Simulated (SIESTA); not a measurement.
**A series of single points on AlRh**

System: AlRh (2 atoms in the cell).
Method: Kohn-Sham DFT of a periodic cell, LDA, PseudoDojo 0.4 standard, converted to PSML, no spin polarisation (SIESTA 5.4.2).

The 7 runs differ only in the geometry, by an even scaling of the cell at fixed fractional positions. The structure derives from a Materials Project entry.

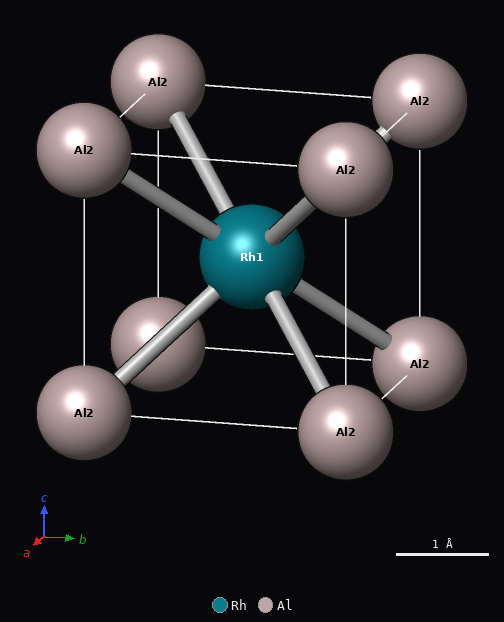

Figure 1. The structure of run 4 (ball-and-stick view of the cell of the calculation, seen slightly off an axis; atoms are numbered from 1 in the order of the input). An atom can appear more than once, as a periodic image.

### Input of run 4
```
SystemName                      AlRh
SystemLabel                     AlRh
NumberOfSpecies                 2
NumberOfAtoms                   2
%block ChemicalSpeciesLabel
  1  45 Rh
  2  13 Al
%endblock ChemicalSpeciesLabel

LatticeConstant                 1.0 Ang
%block LatticeVectors
     2.9773224700     0.0000000000     0.0000000000
     0.0000000000     2.9773224700     0.0000000000
     0.0000000000     0.0000000000     2.9773224700
%endblock LatticeVectors
AtomicCoordinatesFormat         Fractional
%block AtomicCoordinatesAndAtomicSpecies
     0.5000000000     0.5000000000     0.5000000000  1  Rh
     0.0000000000     0.0000000000     0.0000000000  2  Al
%endblock AtomicCoordinatesAndAtomicSpecies

%block kgrid.MonkhorstPack
    9   0   0  0.0
    0   9   0  0.0
    0   0   9  0.0
%endblock kgrid.MonkhorstPack
XC.Functional                   LDA
XC.Authors                      PW92
PAO.BasisSize                   DZP
PAO.EnergyShift                 0.003 Ry
Mesh.Cutoff                     800 Ry
OccupationFunction              FD
ElectronicTemperature           0.05 eV
MaxSCFIterations                120
SCF.MustConverge                false
SCF.Mixer.Method                Pulay
SCF.Mixer.Weight                0.25
SCF.Mixer.History               8
SCF.DM.Tolerance                5.0e-05
SCF.H.Tolerance                 1.0e-03 eV
WriteForces                     true
Charge.Mulliken                 end
%block PAO.Basis
  Rh 5
  n=4 0 2
    2.902 0.000
  n=5 0 2
    8.262 0.000
  n=4 1 2
    3.320 0.000
  n=5 1 1
    8.262
  n=4 2 2
    5.624 0.000
%endblock PAO.Basis
```

Command:
```bash
siesta AlRh.fdf > AlRh.out 2>&1
```

Run 5 differs from it as follows:
```diff
-     2.9773224700     0.0000000000     0.0000000000
-     0.0000000000     2.9773224700     0.0000000000
-     0.0000000000     0.0000000000     2.9773224700
+     2.9970404120     0.0000000000     0.0000000000
+     0.0000000000     2.9970404120     0.0000000000
+     0.0000000000     0.0000000000     2.9970404120
```

### Results, with one run withheld

| run | volume per atom (Å³) | free energy per atom, from the lowest run given (meV) | pressure (GPa) |
| --- | --- | --- | --- |
| 1 | 12.404 | 12.89 | 9.22 |
| 2 | 12.668 | 2.24 | 3.84 |
| 3 | 12.932 | 0.00 | −1.00 |
| 4 | 13.196 | 5.26 | −5.25 |
| 5 | 13.460 | ? | ? |
| 6 | 13.724 | 34.80 | −12.46 |
| 7 | 13.988 | 57.95 | −15.55 |

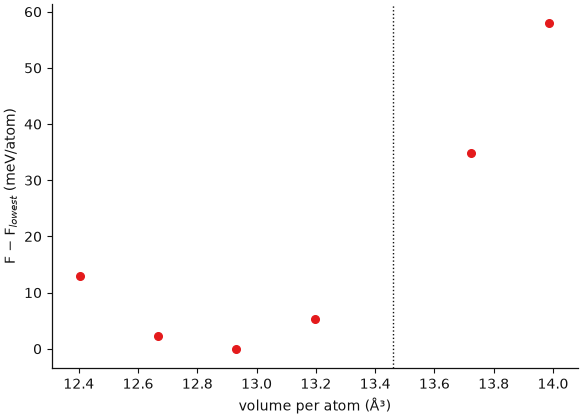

Figure 2. Free energy per atom of the runs given; the dotted line marks run 5.

What should run 5 give?

A cubic polynomial in V^(−2/3) (the Birch–Murnaghan form), fitted to the 6 runs given, misses them by at most 0.05 meV per atom. With x = V^(−2/3) − 0.17965 Å⁻², it reads F = 3.3325 − 2923.4 x + 6.0927e+05 x² + 9.4469e+05 x³ (meV per atom). At run 5 it gives 17.06 meV per atom, and the run itself gives 17.06. The slope of the fit gives a pressure −dF/dV of −9.06 GPa there, and the run prints −8.99 GPa. The two needn't agree exactly: the fit is approximate, and the printed stress carries an error of its own. The fit has its minimum at 12.876 Å³ per atom, where V d²F/dV² gives 226 GPa: the bulk modulus at this level, since symmetry fixes the shape and the positions.

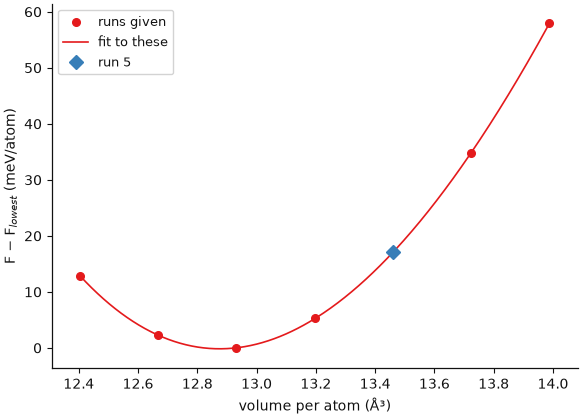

Figure 3. The fit and the withheld run.

### Some lines of the output (run 5)
```
[...]
outcell: Cell volume (Ang**3)        :     26.9202
stepf: Fermi-Dirac step function
siesta: Etot    =     -3254.385616
siesta: FreeEng =     -3254.388294
        iscf     Eharris(eV)        E_KS(eV)     FreeEng(eV)     dDmax    Ef(eV) dHmax(eV)
siesta: E_KS(eV) =            -3258.6764
siesta: E_KS - E_eggbox =     -3258.6764
siesta: Etot    =     -3258.676396
siesta: FreeEng =     -3258.678984
siesta:         Fermi =      -5.921727
siesta: Cell volume =         26.920170 Ang**3
    Orbital volume contribution        =           3.077128 eV
```

Notes: Points of doubt noted for this run: mulliken charges of long orbitals. With a small basis of atomic orbitals these values can differ much from converged plane-wave results.

Time and hardware: 7 timed runs behind this (LDA single point; inputs of 2 atoms) took 87 s to 1.8 min of wall time each (median 1.7 min), on one thread of Arm Neoverse V2. The hosts were shared with other jobs, which can slow a run.
